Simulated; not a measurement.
Geometry relaxation, with input and output: Ge4Si (part 2 of 2)

Continued. System: Ge4Si (slab, 5 atoms in the cell). Method: DFT PBE, scalar-relativistic, plane waves, PAW, PAW set soft_1, no spin polarisation; cutoff 420 eV, 9×9×1 k-mesh, Gaussian smearing of 0.1 eV. The structure derives from an entry of the Crystallography Open Database. The input holds or restrains some coordinates.

Geometry of the input (Å; fractional positions):
```
4.0741  0.0000  0.0000
-2.0370  3.5282  0.0000
0.0000  0.0000  19.7403
Ge 0.3333  0.6667  0.2026
Ge 0.0000  0.0000  0.2448
Ge 0.0000  0.0000  0.3792
Ge 0.6667  0.3333  0.4174
Si 1.1111  0.4444  0.5153
```

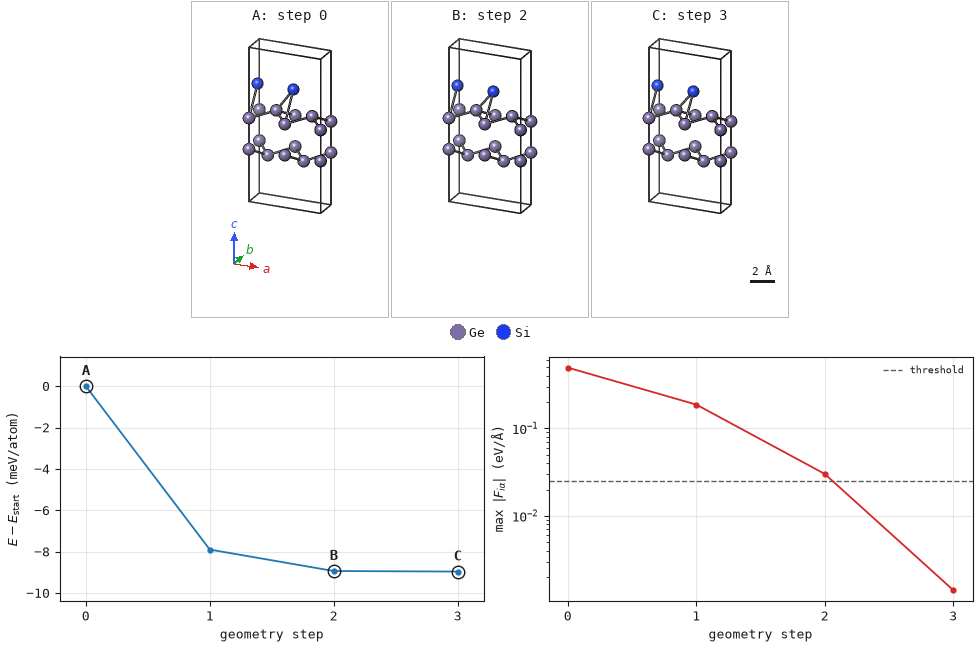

Frames of the restrained relaxation (ball-and-stick view of the 2 × 1 repeat of the cell, with the vacuum cut short, seen slightly off an axis) above the curves, on which the letters mark them (the first geometry is step 0 here and step 1 in the log).

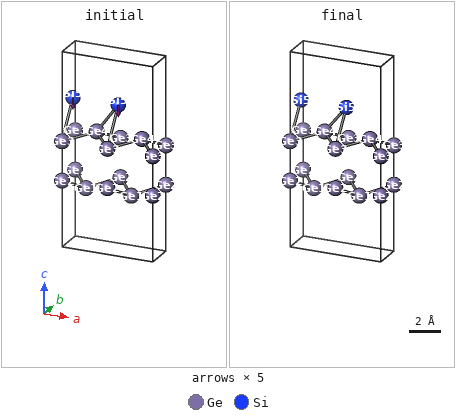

Before (left) and after (right) the restrained relaxation, at one scale (ball-and-stick view of the 2 × 1 repeat of the cell, with the vacuum cut short, seen slightly off an axis). The pink arrows give the displacements, magnified 5 times. Si5 moves most: 0.17 Å. Ge stays in place. The cell stays as it was. Among the contacts that change: Ge3–Si5 3.143 → 2.999 Å, Ge4–Si5 2.528 → 2.402 Å. Among the angles that change: Ge3–Si5–Ge4 50.2° → 53.0°, Ge3–Ge4–Si5 145.5° → 147.8°. The energy falls by 9.0 meV per atom in 3 geometry steps. The largest force component left free by the constraints goes from 0.5 to 0.0014 eV/Å. (Atoms are counted from 1 in the order of the input.)

```
SCF converged after 4 iterations
Free energy (F): -17812.427036 eV
Harris-Foulkes:  -17812.427036 eV  (|F-HF|=6.82e-9)
Internal energy: -17812.414875 eV  (E = F + TS)
E sigma→0 (E₀):  -17812.420955 eV
Entropy (-TS):   -0.012161 eV (-2.432 meV/atom)
Fermi energy:    0.325634 eV
Dipole field:    D = 0.010898 V/Å  (p = 0.017089 e·Å, saw-weighted, corrected)
Work function:   Φ+ = 4.4876 eV   Φ− = 4.7028 eV
Levels:          The Fermi level and band energies are counted from a zero that moves with the ramp; work functions are not
--- Per-component energies (eV) ---
  E_band       = -1056.380314
  E_kinetic    = 402.905546
  E_local      = -40682.190000  (includes V_loc(G=0)·N_el)
  E_nonlocal   = 887.460154
  E_hartree    = 19895.448192
  E_xc         = -339.471502
  E_vxc        = -302.679119  (∫ρ·V_xc dr)
  E_paw        = -8556.340460  (= ΣΔE_a)
  E_vpaw       = -1153.247457  (= ΣTr[D̂ρ^β])
  E_aug_tail   = 0.000119  (compensation charges beyond the density's cutoff)
  E_efield     = 0.000093  (sawtooth field / dipole correction)
  E_vefield    = 0.450525  (∫n·V_field dr)
  E_ewald      = 10579.772983
  E_smearing   = -0.012161  (= −TS)
  E_closure    = 0.000000  (closes the sum)
  Σ components = -17812.427036   (vs F -17812.427036, Δ=0.00e0)
--- Forces (eV/Å), atoms counted from 1 ---
  atom   1  Ge    -0.04701262    -0.04218813     0.29423315
  atom   2  Ge     0.00490567     0.13476330    -0.26700256
  atom   3  Ge     0.25236820    -0.12893296    -0.78093535
  atom   4  Ge    -0.54031787     0.09680671     0.75230668
  atom   5  Si     0.33004163    -0.06045913     0.00141524
  max |Σ_I F_I| component: 1.72e-5 eV/Å
--- Band table (eV; the first three rows and the last of 41) ---
  k-point 0: bands = ["-24.5678", "-24.5562", "-24.5174", "-24.5117", "-24.5051", "-24.2941", "-24.2805", "-24.2722", "-24.2571", "-24.2371", "-23.9531", "-23.9505", "-23.9210", "-23.8962", "-23.8918", "-23.7752", "-23.7050", "-23.7000", "-23.6738", "-23.6709", "-11.9175", "-10.4879", "-7.2811", "-4.3187", "-2.0293", "-1.1747", "-0.9349", "0.0290", "0.1936", "0.2706", "1.1976", "1.3277", "1.8472", "2.2685", "2.7067", "3.6883"]
  k-point 1: bands = ["-24.5706", "-24.5586", "-24.5187", "-24.5078", "-24.5011", "-24.3015", "-24.2818", "-24.2666", "-24.2569", "-24.2343", "-23.9551", "-23.9515", "-23.9231", "-23.8927", "-23.8866", "-23.7729", "-23.7122", "-23.7072", "-23.6704", "-23.6649", "-11.7889", "-10.3598", "-7.2211", "-4.3756", "-2.6881", "-1.6778", "-1.4591", "-0.5689", "-0.0402", "0.4087", "1.1713", "1.7705", "2.2445", "2.4195", "3.0803", "3.7956"]
  k-point 2: bands = ["-24.5758", "-24.5617", "-24.5215", "-24.5008", "-24.4951", "-24.3091", "-24.2875", "-24.2591", "-24.2544", "-24.2301", "-23.9574", "-23.9529", "-23.9270", "-23.8861", "-23.8775", "-23.7656", "-23.7248", "-23.7197", "-23.6682", "-23.6543", "-11.4107", "-9.9843", "-7.1245", "-4.7740", "-4.0493", "-2.4819", "-2.0165", "-0.8090", "-0.5257", "-0.0048", "0.7173", "1.6432", "2.3606", "2.6132", "3.6956", "4.5867"]
  k-point 40: bands = ["-24.5865", "-24.5588", "-24.5306", "-24.4961", "-24.4842", "-24.3154", "-24.2779", "-24.2655", "-24.2463", "-24.2276", "-23.9587", "-23.9531", "-23.9332", "-23.8806", "-23.8653", "-23.7443", "-23.7390", "-23.7324", "-23.6845", "-23.6374", "-10.3493", "-8.9573", "-7.3281", "-6.5764", "-5.7412", "-2.9703", "-2.3576", "-1.9947", "-1.4474", "-0.0454", "0.6423", "1.5433", "2.4104", "3.1041", "3.6487", "4.4282"]
--- Relaxed structure (4 steps of the walk, 4 accepted, 0 SCFs on fresh bases) ---
  F+E_penalty+E_count = -17812.42703552 eV   max|allowed force component| = 1.415e-3 eV/Å
  atoms:
    - { symbol: Ge, position: [0.3333333333, 0.6666666667000001, 0.20263095439999998] }
    - { symbol: Ge, position: [0.0, 0.0, 0.24475858] }
    - { symbol: Ge, position: [0.0, 0.0, 0.3792011874] }
    - { symbol: Ge, position: [0.6666666667000001, 0.33333333330000003, 0.4174360061] }
    - { symbol: Si, position: [1.1111111111, 0.4444444444000001, 0.5066813000323241] }
```

Trajectory as extended XYZ (Å, eV, eV/Å), 4 frames, from step=1 to step=4
```
5
Lattice="4.0741 0.0000 0.0000 -2.0370 3.5282 0.0000 0.0000 0.0000 19.7403" Properties=species:S:1:pos:R:3:forces:R:3 step=1 energy=-17812.38223
Ge    0.0000    2.3522    4.0000   -0.0447  -0.0107   0.3293
Ge    0.0000    0.0000    4.8316    0.0262   0.1060  -0.2487
Ge    0.0000    0.0000    7.4856    0.0848  -0.1320  -0.7049
Ge    2.0370    1.1761    8.2403   -0.0703   0.2292   1.1209
Si    3.6214    1.5681   10.1713    0.0040  -0.1925  -0.4958
5
Lattice="4.0741 0.0000 0.0000 -2.0370 3.5282 0.0000 0.0000 0.0000 19.7403" Properties=species:S:1:pos:R:3:forces:R:3 step=2 energy=-17812.42172
Ge    0.0000    2.3522    4.0000   -0.0454  -0.0321   0.3067
Ge    0.0000    0.0000    4.8316    0.0112   0.1265  -0.2624
Ge    0.0000    0.0000    7.4856    0.1910  -0.1271  -0.7583
Ge    2.0370    1.1761    8.2403   -0.3545   0.1499   0.9011
Si    3.6214    1.5681   10.0585    0.1978  -0.1172  -0.1873
5
Lattice="4.0741 0.0000 0.0000 -2.0370 3.5282 0.0000 0.0000 0.0000 19.7403" Properties=species:S:1:pos:R:3:forces:R:3 step=3 energy=-17812.42691
Ge    0.0000    2.3522    4.0000   -0.0472  -0.0436   0.2923
Ge    0.0000    0.0000    4.8316    0.0040   0.1357  -0.2674
Ge    0.0000    0.0000    7.4856    0.2619  -0.1288  -0.7832
Ge    2.0370    1.1761    8.2403   -0.5704   0.0877   0.7280
Si    3.6214    1.5681    9.9938    0.3518  -0.0511   0.0302
5
Lattice="4.0741 0.0000 0.0000 -2.0370 3.5282 0.0000 0.0000 0.0000 19.7403" Properties=species:S:1:pos:R:3:forces:R:3 step=4 energy=-17812.42704
Ge    0.0000    2.3522    4.0000   -0.0470  -0.0422   0.2942
Ge    0.0000    0.0000    4.8316    0.0049   0.1348  -0.2670
Ge    0.0000    0.0000    7.4856    0.2524  -0.1289  -0.7809
Ge    2.0370    1.1761    8.2403   -0.5403   0.0968   0.7523
Si    3.6214    1.5681   10.0021    0.3300  -0.0605   0.0014
```

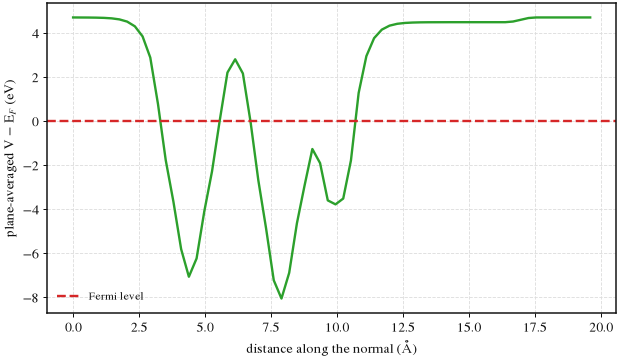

Plane average of the electrostatic potential energy of an electron across the cell, from the Fermi level. The vacuum level lies 4.49 eV above the Fermi level on the upper side and 4.70 eV on the lower.

Summary

- outcome: converged under the restraints of the input
- electrons treated: 60
- free energy: −17812.4270 eV
- work function, top face: 4.49 eV
- work function, bottom face: 4.70 eV
- Fermi energy: 0.326 eV
- gap on the k-point mesh: none (metallic)
- final volume: 283.75 Å³
- work function (upper face): 4.49 eV
- largest force (length of the vector) at the end, held atoms and coordinates included: 0.931 eV/Å
- hardware: 2 threads of Arm Neoverse N1, 98 GiB of memory available, shared host
- wall time: 2 min (CPU time 4.1 min)
- peak memory: 0.66 GiB
